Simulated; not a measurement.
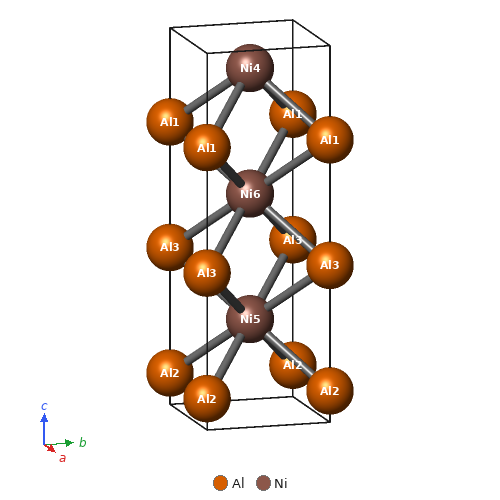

The system is AlNi (Pm-3m, No. 221; 6 atoms in the cell); the picture shows the reference structure. 
- Rigid slide and opening across a plane, one cut a cell; the plane is (1 0 0) of the conventional cell, and the faces at the cut hold Ni and Al.
- First axis: slide along a1 + a2 (4.091 Å). Second axis: opening across the cut.
- Nothing is relaxed (rigid halves).
- The grid has 12 × 7 points; 44 points were computed and 32 follow by symmetry. At 8 points there is no value (left out of the scan, as a rule where atoms come close).
- Points are written as (first, second).
- All energies are given in mJ/m² relative to the lowest grid point.
- The runs have no spin polarisation; a magnetic state may lie lower.
- Method: DFT PBE, scalar-relativistic, plane waves, PAW. Settings: cutoff 520 eV, k-mesh 15×15×5 in the order of the run's cell vectors, gaussian smearing 0.15 eV, no spin polarisation.

Its coordinates:

```
CELL_PARAMETERS angstrom
0.00000 -2.89272 0.00000
0.00000 0.00000 -2.89272
8.67817 0.00000 0.00000
ATOMIC_POSITIONS crystal
Al 0.00000 0.00000 0.75000
Al 0.00000 0.00000 0.08333
Al 0.00000 0.00000 0.41667
Ni 0.50000 0.50000 0.91667
Ni 0.50000 0.50000 0.25000
Ni 0.50000 0.50000 0.58333
```

The input of one point:

```yaml
crystal:
  lattice:
    - [0.0, -2.8927237813, 0.0]
    - [0.0, 0.0, -2.8927237813]
    - [8.678171344, 0.0, 0.0]
  atoms:
    - { symbol: Al, position: [1.0, 0.0, 0.0] }
    - { symbol: Al, position: [1.0, 0.0, 0.3333333333] }
    - { symbol: Al, position: [1.0, 0.0, 0.6666666667] }
    - { symbol: Ni, position: [0.5, 0.5, 0.1666666667] }
    - { symbol: Ni, position: [0.5, 0.5, 0.5] }
    - { symbol: Ni, position: [0.5, 0.5, 0.8333333333] }
basis:
  ecutwfc: 520.0
kpoints:
  mp_grid: { grid: [15, 15, 5] }
hamiltonian:
  xc: pbe
  pseudopotentials: { kind: paw, paw: { folder: soft_1 } }
scf:
  occupations: { method: gaussian, width: 0.15 }
output:
  forces: true
  stress: true
  eigenvalues: true
```

Range: slide along a1 + a2 (4.091 Å) from 0.000 to 0.917; opening across the cut from −0.3 to 3.2 Å.

### What landscape does the calculation give?

The lowest grid point is at (0.000, 0.0 Å). The highest grid point, (0.250, −0.3 Å), lies 12829 mJ/m² above the lowest.

```
second ↓, first →  0/12  1/12  2/12   3/12   4/12  5/12  6/12  7/12   8/12   9/12  10/12  11/12
              3.2  4645  4644  4643   4642   4641  4640  4639  4640   4641   4642   4643   4644
              2.0  3890  3885  3872   3854   3836  3823  3818  3823   3836   3854   3872   3885
              1.2  2518  2511  2495   2485   2493  2511  2519  2511   2493   2485   2495   2511
              0.7  1276  1301  1405   1647   2029  2421  2593  2421   2029   1647   1405   1301
              0.3   327   480  1051   2274   4176  6142  7026  6142   4176   2274   1051    480
              0.0     0   396  1902   5258  10698     –     –     –  10698   5258   1902    396
             −0.3   590  1423  4785  12829      –     –     –     –      –  12829   4785   1423
```

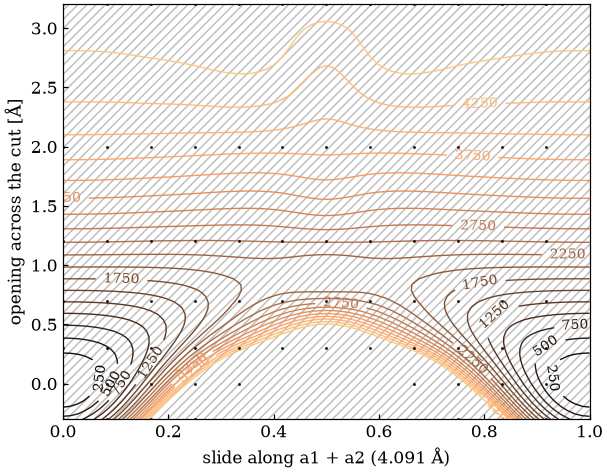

The picture shows contour lines labelled in mJ/m² (none above 4500), dots at the grid points, hatched blanks where no value was computed. Between grid points the surface is interpolated.

Each point was launched as `dft run input.yaml --threads 4 --pin off --max-ram 8192MiB --backend cpu --events-out ev --progress --plain --runs-dir out`. The whole map (44 points run) took 17 min on 4 threads of Intel(R) Xeon(R) Gold 6455B (Sapphire Rapids), on a shared host.
